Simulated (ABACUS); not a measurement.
**WS2: band-structure run (part 2 of 2)**

WS2 (P6₃/mmc, 6 atoms in the cell); Kohn-Sham DFT of a periodic cell, PBEsol, PseudoDojo NC SR 0.4.1 PBE standard, no spin polarisation (ABACUS 3.10.1); cutoff 1360.57 eV, 7×7×2 k-mesh, fermi-dirac of 0.05 eV. The structure derives from an entry of the Crystallography Open Database. It belongs to a series of runs on one base structure; here: functional = PBEsol.

Geometry of the input (Å; fractional positions):
```
3.1800  0.0000  0.0000
-1.5900  2.7540  0.0000
0.0000  0.0000  12.5000
W  0.6667  0.3333  0.7500
W  0.3333  0.6667  0.2500
S  0.6667  0.3333  0.3750
S  0.3333  0.6667  0.8750
S  0.6667  0.3333  0.1250
S  0.3333  0.6667  0.6250
```

### The program's output, continued
```
----------------------------------------------------------
     Energy           Rydberg                 eV
----------------------------------------------------------
 E_KohnSham     -391.2900932281      -5323.7748388529
 E_Harris       -391.3403168912      -5324.4581668460
 E_Fermi        0.8627377035         11.7381486469
----------------------------------------------------------

 LCAO ALGORITHM --------------- ION=   1  ELEC=   6--------------------------------

 Density error is 6.52633182603e-05
----------------------------------------------------------
     Energy           Rydberg                 eV
----------------------------------------------------------
 E_KohnSham     -391.2900951161      -5323.7748645411
 E_Harris       -391.2931716458      -5323.8167228750
 E_Fermi        0.8627394073         11.7381718287
----------------------------------------------------------

 LCAO ALGORITHM --------------- ION=   1  ELEC=   7--------------------------------

 Density error is 2.26065304147e-05
----------------------------------------------------------
     Energy           Rydberg                 eV
----------------------------------------------------------
 E_KohnSham     -391.2900951128      -5323.7748644961
 E_Harris       -391.2928621576      -5323.8125120714
 E_Fermi        0.8627651121         11.7385215597
----------------------------------------------------------

 LCAO ALGORITHM --------------- ION=   1  ELEC=   8--------------------------------

 Density error is 1.48485609754e-06
----------------------------------------------------------
     Energy           Rydberg                 eV
----------------------------------------------------------
 E_KohnSham     -391.2900951190      -5323.7748645807
 E_Harris       -391.2899643970      -5323.7730860160
 E_Fermi        0.8627637797         11.7385034313
----------------------------------------------------------

 LCAO ALGORITHM --------------- ION=   1  ELEC=   9--------------------------------

 Density error is 1.75603438617e-07
----------------------------------------------------------
     Energy           Rydberg                 eV
----------------------------------------------------------
 E_KohnSham     -391.2900951191      -5323.7748645820
 E_Harris       -391.2901055997      -5323.7750071778
 E_Fermi        0.8627643912         11.7385117513
----------------------------------------------------------

 LCAO ALGORITHM --------------- ION=   1  ELEC=  10--------------------------------

 Density error is 2.15477743136e-08
----------------------------------------------------------
     Energy           Rydberg                 eV
----------------------------------------------------------
 E_KohnSham     -391.2900951191      -5323.7748645816
 E_KS(sigma->0) -391.2900950809      -5323.7748640620
 E_Harris       -391.2900927357      -5323.7748321545
 E_band         -29.2270217639       -397.6540315596
 E_one_elec     -172.6569467616      -2349.1182752410
 E_Hartree      106.7066538368       1451.8185066940
 E_xc           -91.0435345803       -1238.7108363521
 E_Ewald        -234.2962675376      -3187.7642586433
 E_entropy(-TS) -0.0000000764        -0.0000010392
 E_descf        0.0000000000         0.0000000000
 E_exx          0.0000000000         0.0000000000
 E_Fermi        0.8627643718         11.7385114875
----------------------------------------------------------

 charge density convergence is achieved
 final etot is -5323.7748646 eV
 EFERMI = 11.738511487 eV
The vacuum level is 15.668666897 eV

 STATE ENERGY(eV) AND OCCUPATIONS    NSPIN == 1
 1/16 kpoint (Cartesian) = 0.0000 0.0000 0.0000 (3124 pws)
       1       -63.2200      0.0204082
       2       -63.2200      0.0204082
       3       -27.5402      0.0204082
       4       -27.5402      0.0204082
       5       -27.3870      0.0204082
       6       -27.3870      0.0204082
       7       -27.3869      0.0204082
       8       -27.3869      0.0204082
       9       -4.35884      0.0204082
      10       -4.17436      0.0204082
      11       -2.75744      0.0204082
      12       -2.39559      0.0204082
      13        3.67680      0.0204082
      14        4.60857      0.0204082
      15        7.50416      0.0204082
      16        7.65551      0.0204082
      17        7.65551      0.0204082
      18        7.67045      0.0204082
      19        7.67045      0.0204082
      20        8.90078      0.0204082
      21        8.90078      0.0204082
      22        8.94359      0.0204082
      23        8.94359      0.0204082
      24        9.65298      0.0204082
      25        10.1143      0.0204082
      26        11.2347      0.0204073
      27        13.4657    2.02873e-17
      28        13.4657    2.02873e-17
      29        13.4689    1.90370e-17
      30        13.4689    1.90370e-17
      31        13.6009    1.35925e-18
      32        13.6009    1.35925e-18
      33        13.7603    5.60349e-20
      34        13.7603    5.60349e-20
      35        15.7724    1.87201e-37
      36        16.0265    1.15976e-39
      37        19.1229    1.47783e-66
      38        19.5450    3.18818e-70

 2/16 kpoint (Cartesian) = -0.044924 0.025937 0.0000 (3130 pws)
       1       -63.2167       0.122449
       2       -63.2167       0.122449
       3       -27.5289       0.122449
       4       -27.5287       0.122449
       5       -27.4534       0.122449
       6       -27.4534       0.122449
       7       -27.4024       0.122449
       8       -27.4024       0.122449
       9       -4.02711       0.122449
      10       -3.84308       0.122449
      11       -2.62560       0.122449
      12       -2.29635       0.122449
      13        4.06292       0.122449
      14        4.98787       0.122449
      15        6.86634       0.122449
      16        6.90433       0.122449
      17        7.00101       0.122449
      18        7.91334       0.122449
      19        7.97067       0.122449
      20        7.99933       0.122449
      21        8.42342       0.122449
      22        8.47579       0.122449
      23        8.93662       0.122449
      24        9.81070       0.122449
      25        10.0868       0.122449
      26        10.6165       0.122449
      27        12.9474    3.86804e-12
      28        13.2978    3.50261e-15
      29        13.3023    3.19837e-15
      30        13.4792    9.30511e-17
      31        13.4984    6.33240e-17
      32        13.5094    5.08443e-17
      33        13.9930    3.20471e-21
      34        14.0764    6.04521e-22
      35        17.1187    2.26990e-48
      36        17.4080    6.97843e-51
      37        19.5670    1.23152e-69
      38        19.9764    3.42218e-73

 3/16 kpoint (Cartesian) = -0.089847 0.051873 0.0000 (3131 pws)
       1       -63.2094       0.122449
       2       -63.2094       0.122449
       3       -27.6000       0.122449
       4       -27.5999       0.122449
       5       -27.5020       0.122449
       6       -27.5018       0.122449
       7       -27.4371       0.122449
       8       -27.4370       0.122449
       9       -3.17698       0.122449
      10       -3.00879       0.122449
      11       -2.28348       0.122449
      12       -2.04571       0.122449
      13        4.68570       0.122449
      14        5.17348       0.122449
      15        5.74580       0.122449
      16        6.09412       0.122449
      17        6.22703       0.122449
      18        6.54784       0.122449
      19        7.63241       0.122449
      20        7.69631       0.122449
      21        8.51946       0.122449
      22        8.67088       0.122449
      23        8.74904       0.122449
      24        9.17874       0.122449
      25        9.42193       0.122449
      26        9.61404       0.122449
      27        12.6636    1.12987e-09
      28        13.0301    7.40261e-13
      29        13.2049    2.24362e-14
      30        13.5368    2.94176e-17
      31        13.7303    6.13003e-19
      32        14.3820    1.34059e-24
      33        14.7641    6.43275e-28
      34        15.0172    4.06751e-30
      35        17.6147    1.11596e-52
      36        17.9172    2.63259e-55
      37        18.7788    8.64346e-63
      38        19.2369    9.07399e-67

 4/16 kpoint (Cartesian) = -0.13477 0.077810 0.0000 (3126 pws)
       1       -63.2035       0.122449
       2       -63.2035       0.122449
       3       -27.7146       0.122449
       4       -27.7146       0.122449
       5       -27.4802       0.122449
       6       -27.4800       0.122449
       7       -27.4647       0.122449
       8       -27.4646       0.122449
       9       -2.31302       0.122449
      10       -2.20534       0.122449
      11       -1.94254       0.122449
      12       -1.83094       0.122449
      13        4.03769       0.122449
      14        4.27467       0.122449
      15        5.35834       0.122449
      16        5.57731       0.122449
      17        5.79816       0.122449
      18        6.41626       0.122449
      19        7.14186       0.122449
      20        7.21148       0.122449
      21        8.32962       0.122449
      22        8.63270       0.122449
      23        9.14753       0.122449
      24        9.29884       0.122449
      25        9.35426       0.122449
      26        9.62881       0.122449
      27        13.3186    2.31031e-15
      28        13.3838    6.27257e-16
      29        13.5051    5.53685e-17
      30        13.8552    5.04121e-20
      31        14.2334    2.61684e-23
      32        15.0178    4.02391e-30
      33        15.0893    9.62308e-31
      34        15.4960    2.82131e-34
      35        15.7090    3.99103e-36
      36        16.5337    2.73677e-43
      37        18.0538    1.71261e-56
      38        18.2444    3.78850e-58

 5/16 kpoint (Cartesian) = -0.044924 0.077810 0.0000 (3090 pws)
       1       -63.2114       0.122449
       2       -63.2114       0.122449
       3       -27.5504       0.122449
       4       -27.5504       0.122449
       5       -27.5097       0.122449
       6       -27.5094       0.122449
       7       -27.4370       0.122449
       8       -27.4369       0.122449
       9       -3.43175       0.122449
      10       -3.25584       0.122449
      11       -2.38455       0.122449
      12       -2.11638       0.122449
      13        4.66496       0.122449
      14        5.47201       0.122449
      15        6.03494       0.122449
      16        6.06425       0.122449
      17        6.52300       0.122449
      18        7.07269       0.122449
      19        7.24551       0.122449
      20        7.55551       0.122449
      21        8.29614       0.122449
      22        8.32498       0.122449
      23        9.12728       0.122449
      24        9.59279       0.122449
      25        9.82697       0.122449
      26        9.83849       0.122449
      27        12.3331    8.38611e-07
      28        13.0388    6.22576e-13
      29        13.1237    1.13920e-13
      30        13.2515    8.83611e-15
      31        13.6838    1.55269e-18
      32        13.7131    8.64321e-19
      33        14.8061    2.77705e-28
      34        15.0988    7.95866e-31
      35        18.4124    1.31480e-59
      36        18.6488    1.16287e-61
      37        19.5717    1.12075e-69
      38        19.9579    4.96037e-73

 6/16 kpoint (Cartesian) = -0.089847 0.10375 0.0000 (3108 pws)
       1       -63.2048       0.244898
       2       -63.2048       0.244898
       3       -27.6623       0.244898
       4       -27.6622       0.244898
       5       -27.4868       0.244898
       6       -27.4867       0.244898
       7       -27.4852       0.244898
       8       -27.4851       0.244898
       9       -2.54138       0.244898
      10       -2.40632       0.244898
      11       -2.02225       0.244898
      12       -1.86227       0.244898
      13        4.59499       0.244898
      14        4.81276       0.244898
      15        5.62975       0.244898
      16        5.72548       0.244898
      17        5.92150       0.244898
      18        6.45517       0.244898
      19        6.76379       0.244898
      20        7.22138       0.244898
      21        7.97464       0.244898
      22        8.10220       0.244898
      23        8.76314       0.244898
      24        8.92962       0.244898
      25        9.70568       0.244898
      26        9.78163       0.244898
      27        12.5581    1.86427e-08
      28        13.3347    3.34542e-15
      29        13.5992    1.68616e-17
      30        13.7313    1.20167e-18
      31        13.7338    1.14286e-18
      32        14.4560    6.09180e-25
      33        15.1200    1.04201e-30
      34        15.7774    2.02884e-36
      35        17.0718    1.15936e-47
      36        17.9490    2.78566e-55
      37        18.6675    1.60067e-61
      38        18.9850    2.79746e-64

[... levels at 10 further k points ...]

 correction force for each atom along direction 1 is -1.23585e-15
 correction force for each atom along direction 2 is 1.00284e-14
 correction force for each atom along direction 3 is 5.29890e-14
------------------------------------------------------------------------------------------
 TOTAL-FORCE (eV/Angstrom)
------------------------------------------------------------------------------------------
                        W1         0.0000000000         0.0000000000         0.0000000000
                        W2         0.0000000000         0.0000000000         0.0000000000
                        S1         0.0000000000         0.0000000000         0.1841128290
                        S2         0.0000000000         0.0000000000         0.1841128290
                        S3         0.0000000000         0.0000000000        -0.1841128290
                        S4         0.0000000000         0.0000000000        -0.1841128290
------------------------------------------------------------------------------------------

----------------------------------------------------------------
 TOTAL-STRESS (KBAR)
----------------------------------------------------------------
       -11.8041418316        -0.0000000000        -0.0000000000
         0.0000000000       -11.8041418319         0.0000000000
        -0.0000000000         0.0000000000        18.6645713228
----------------------------------------------------------------
 TOTAL-PRESSURE: -1.647904 KBAR

 --------------------------------------------
 !FINAL_ETOT_IS -5323.7748645816145654 eV
 --------------------------------------------
```

### Standard output
```
ABACUS v3.10.1

               Atomic-orbital Based Ab-initio Computation at UStc

 dft_functional readin is: pbesol
 dft_functional in pseudopot file is: PBE
 Please make sure this is what you need
 dft_functional readin is: pbesol
 dft_functional in pseudopot file is: PBE
 Please make sure this is what you need

%%%%%%%%%%%%%%%%%%%%%%%%%%%%%%%%%%%%%%%%%%%%%%%%%%%%%%%%%%%%%%%%%%%%%%%%%%%%%%%%%%%%%%%%%%%%%%%%%%%%%%%%%
 Warning: the number of valence electrons in pseudopotential > 6 for W: [Xe] 4f14 5d4 6s2
 Pseudopotentials with additional electrons can yield (more) accurate outcomes, but may be less efficient.
 If you're confident that your chosen pseudopotential is appropriate, you can safely ignore this warning.
%%%%%%%%%%%%%%%%%%%%%%%%%%%%%%%%%%%%%%%%%%%%%%%%%%%%%%%%%%%%%%%%%%%%%%%%%%%%%%%%%%%%%%%%%%%%%%%%%%%%%%%%%

 UNIFORM GRID DIM        : 40 * 40 * 160
 UNIFORM GRID DIM(BIG)   : 8 * 8 * 40
 ---------------------------------------------------------
 Self-consistent calculations for electrons
 ---------------------------------------------------------
 SPIN    KPOINTS         PROCESSORS  THREADS     NBASE
 1       16              4           4           104
 ---------------------------------------------------------
 Use Systematically Improvable Atomic bases
 ---------------------------------------------------------
 ELEMENT ORBITALS        NBASE       NATOM       XC
 W       3s2p2d1f-7au    26          2
 S       2s2p1d-7au      13          4
 ---------------------------------------------------------
 Initial plane wave basis and FFT box
 ---------------------------------------------------------
 -------------------------------------------
 SELF-CONSISTENT :
 -------------------------------------------
 START CHARGE      : atomic
 ITER       ETOT/eV          EDIFF/eV         DRHO
 GE1     -5.32314389e+03   0.00000000e+00   6.0770e-02
 GE2     -5.32308716e+03   5.67292414e-02   3.7168e-02
 GE3     -5.32356246e+03  -4.75301140e-01   2.4353e-02
 GE4     -5.32376362e+03  -2.01166796e-01   6.0545e-03
 GE5     -5.32377484e+03  -1.12150855e-02   5.2797e-04
 GE6     -5.32377486e+03  -2.56882050e-05   6.5263e-05
 GE7     -5.32377486e+03   4.49241599e-08   2.2607e-05
 GE8     -5.32377486e+03  -8.46023858e-08   1.4849e-06
 GE9     -5.32377486e+03  -1.27146038e-09   1.7560e-07
 GE10    -5.32377486e+03   3.94431139e-10   2.1548e-08
----------------------------------------------------------------
 TOTAL-STRESS (KBAR)
----------------------------------------------------------------
       -11.8041418316        -0.0000000000        -0.0000000000
         0.0000000000       -11.8041418319         0.0000000000
        -0.0000000000         0.0000000000        18.6645713228
----------------------------------------------------------------
 TOTAL-PRESSURE: -1.647904 KBAR
```

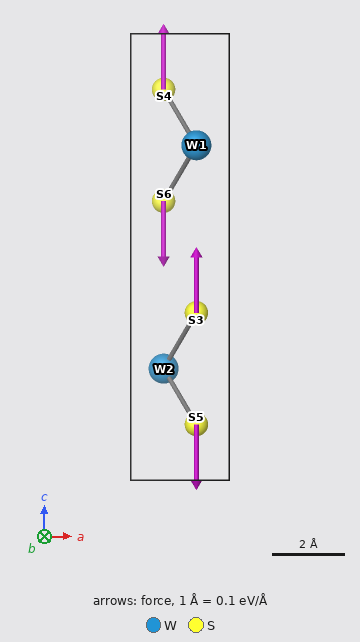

*Forces on the atoms as pink arrows (ball-and-stick view of the cell of the calculation, along the b axis; atoms are numbered from 1 in the order of the input).*

The largest act on all 4 S atoms (0.18 eV/Å). The geometry is not a stationary point of this energy.

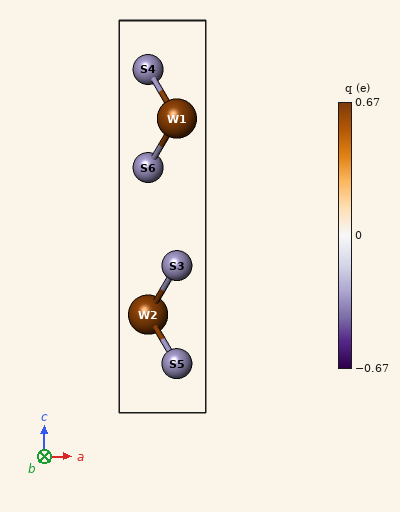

*Mulliken charges, as the colour of each atom (ball-and-stick view of the cell of the calculation, along the b axis; atoms are numbered from 1 in the order of the input; Mulliken charges depend strongly on the basis).*

By element: W +0.63 and S −0.32 e.
